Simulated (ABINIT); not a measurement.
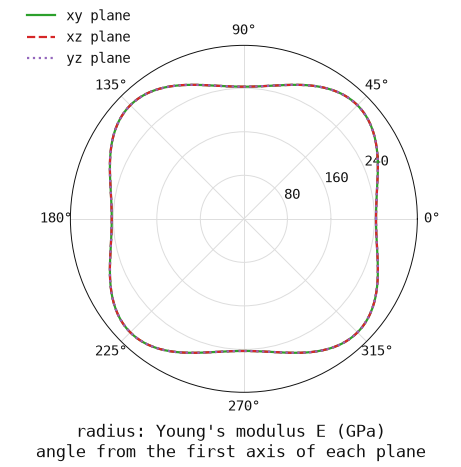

The figure shows the Young's modulus as a function of direction in the xy, xz and yz planes.

Computed with ABINIT 10.8.3: plane-wave DFT, no spin polarisation; elastic constants in Voigt order on the axes of the given cell. Level: PBE.

Question: For which of these solids was it computed?
A. C, Fd-3m (No. 227), 5.7 Å³/atom
B. SiC, P6_3mc (No. 186), 10.5 Å³/atom
C. BAs, F-43m (No. 216), 13.9 Å³/atom

Answer: C, BAs: E along x, y, z: 243, 243, 243 GPa. The others give: SiC, E along x, y, z: 471, 471, 524 GPa; C, E along x, y, z: 1030, 1030, 1030 GPa.

Time and hardware: 3 timed runs behind this (PBE elastic-constant) needed 4.1 to 9.5 min of wall time each, on 1 to 4 threads or MPI ranks of Arm Neoverse V1 or Arm Neoverse V2. Shared hosts.
